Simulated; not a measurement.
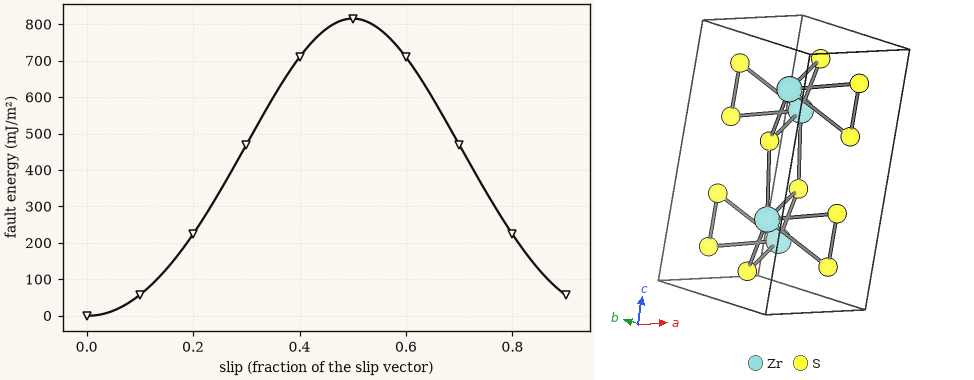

The plot gives the computed fault energy against slip for ZrS₃, space group P2_1/m (No. 11). The cell is drawn beside the plot.

Starting cell:
```
CELL_PARAMETERS angstrom
0.00000 -3.60162 0.00000
-3.93568 0.00000 -9.03010
10.16022 0.00000 0.02409
ATOMIC_POSITIONS crystal
Zr 0.25000 0.34754 0.31561
Zr 0.25000 0.34754 0.81561
Zr 0.75000 0.65246 0.68439
Zr 0.75000 0.65246 0.18439
S 0.25000 0.82476 0.85366
S 0.25000 0.82476 0.35366
S 0.75000 0.17524 0.14634
S 0.75000 0.17524 0.64634
S 0.75000 0.55454 0.39623
S 0.75000 0.55454 0.89623
S 0.25000 0.44546 0.60377
S 0.25000 0.44546 0.10377
S 0.75000 0.17542 0.35107
S 0.75000 0.17542 0.85107
S 0.25000 0.82458 0.64893
S 0.25000 0.82458 0.14893
```

Calculation: rigid slide of a crystal across a plane by tilting cell vector c, one fault a cell, unrelaxed, by plane-wave density functional theory with PAW datasets, free energies less that of the undisturbed cell; scalar-relativistic. Level: PBEsol, no spin polarisation.

wave cutoff 420 eV; k mesh 7×3×3; occupations Gaussian; smearing width 0.05 eV; k shift (0, 0, 0) (mesh steps); start relaxed; height of the cut 0 (fraction of cell vector c); slip vector (1, 0) (multiples of cell vectors a and b).

The points at slip 0.6, 0.7, 0.8 and 0.9 follow from computed ones by symmetry.

From this curve and the settings, what does the calculation give for the shear traction and gap on the k mesh at the same points?

The shear traction goes from 0.00 GPa at slip 0.0 to −3.16 GPa at 0.9, not monotonically, with a high of 7.27 GPa at 0.3 and a low of −7.27 GPa at 0.7. The gap on the k mesh stays open and runs from 0.957 eV at slip 0.0 to 0.874 eV at 0.9, with its least value, 0.686 eV, at 0.5.

```
slip (fraction of the slip vector)  shear traction (GPa)  gap on the k mesh (eV)
                               0.0                  0.00                   0.957
                               0.1                  3.16                   0.874
                               0.2                  5.96                   0.801
                               0.3                  7.27                   0.809
                               0.4                  5.44                   0.750
                               0.5                  0.00                   0.686
                               0.6                 -5.44                   0.750
                               0.7                 -7.27                   0.809
                               0.8                 -5.96                   0.801
                               0.9                 -3.16                   0.874
```

Limits of the calculation: odd k mesh can miss points on the zone edge.

Cost: 6 of the runs behind this (PBEsol single point; inputs of 16 atoms) took 19 to 24 s of wall time each (median 22 s), on 2 threads of Arm Neoverse V2. Launch command: `dft run input.yaml --threads 2 --pin off --max-ram 5120MiB --backend cpu --events-out ev --progress --plain --runs-dir out`. The hosts were shared with other jobs. The program was a development build.
